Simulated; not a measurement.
Start from this file.

```
Si O
1.0
     5.02004    0.00000    0.00000
    -2.51002    4.34748    0.00000
     0.00000    0.00000    5.50948
Si O
3 6
Cartesian
  1.3139 2.2758 0.0000
  3.8240 2.0717 3.6730
  2.3922 0.0000 1.8365
  0.2436 1.8019 4.3777
  0.8277 3.6576 0.7047
  -1.0714 3.2356 2.5412
  1.4386 1.1119 1.1318
  3.3378 0.6899 2.9683
  2.7537 2.5456 4.8048
```

Q: What crystal do these data define?

A: Chemical formula SiO₂. The symmetry is that of P3_121 (No. 152), on a primitive hexagonal lattice. The cell has 9 atoms, namely 3 Si, 6 O. Si is coordinated by four O in a tetrahedral arrangement at 1.63 Å. Each O has two Si in a bent arrangement at 1.63 Å. The bonds build a three-dimensional framework.

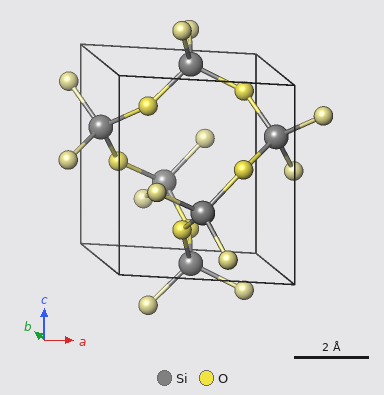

Crystal structure, ball-and-stick style, seen slightly off an axis. The box is the conventional unit cell; atoms on or close to its faces, edges and corners are drawn wherever they repeat. Bonds that leave the box are completed with the atoms at their other ends, in fainter colours.

It goes back to a structure listed in the Materials Project. The geometry is the end of a relaxation with DFT, PBE, plane waves, PAW.

The PBE relaxation behind this (9 atoms in its input) took 26 s of wall time on 2 threads of AMD EPYC 7R13 (Zen 3), with a peak memory of 0.52 GiB. The command was `dft run input.yaml --threads 2 --pin off --max-ram 29491MiB --backend cpu --events-out ev --progress --plain --runs-dir out`. The host was shared with other jobs. The program was a development build.
